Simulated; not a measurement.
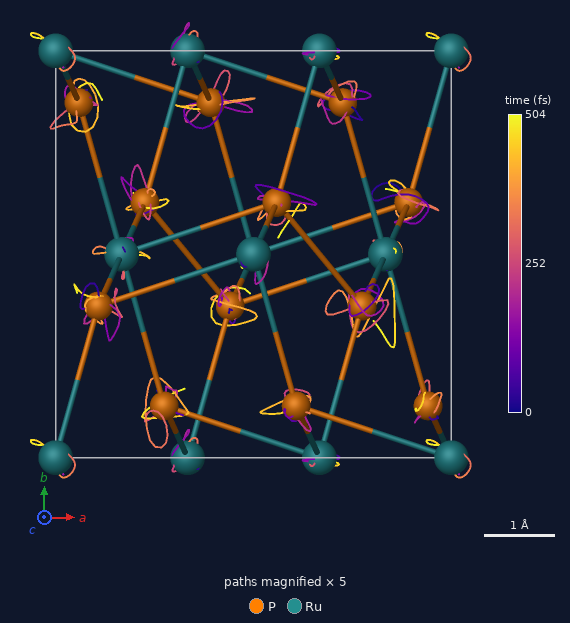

A Born-Oppenheimer molecular dynamics run of an 18-atom cell of P2Ru (set up in Pnnm), 504 fs long. Lines trace each atom's path, coloured by time; spheres stand at the starting positions. The excursions are magnified 5 times. Seen along the c axis in the simulation cell.

Theory: DFT PBE, scalar-relativistic, plane waves, PAW. Settings: plane-wave cutoff 420 eV; k-point mesh 2 × 2 × 2; Fermi-Dirac smearing 0.02 eV; Langevin thermostat (NVT); set temperature 200 K; time step 6 fs; friction 0.005 per fs.

Question: How do the atoms move?

Answer: Root-mean-square distances from the starting positions over the second half, with the common drift of all atoms taken out: P 0.07 Å, Ru 0.05 Å. That is small against the typical shortest distance between atoms in the first frame, about 2.2 Å: the atoms vibrate about their sites and the arrangement holds. The mean temperature in the second half is 180 K (standard deviation 32 K). The potential energy in the second half lies on average 20.5 meV per atom above the first frame. The mean pressure there is 4.5 GPa. The time step of 6 fs is long for the fastest vibrations here (lightest element phosphorus).

Timing: the PBE dynamics run behind this (18 atoms in its input) took 85 s (wall time) on 4 threads of Intel Xeon 6975P-C (Granite Rapids), with a peak memory of 0.84 GiB. Command: `dft run input.yaml --threads 4 --pin off --max-ram 5120MiB --backend cpu --events-out ev --progress --plain --runs-dir out`. The host was shared with other jobs. The program was a development build.
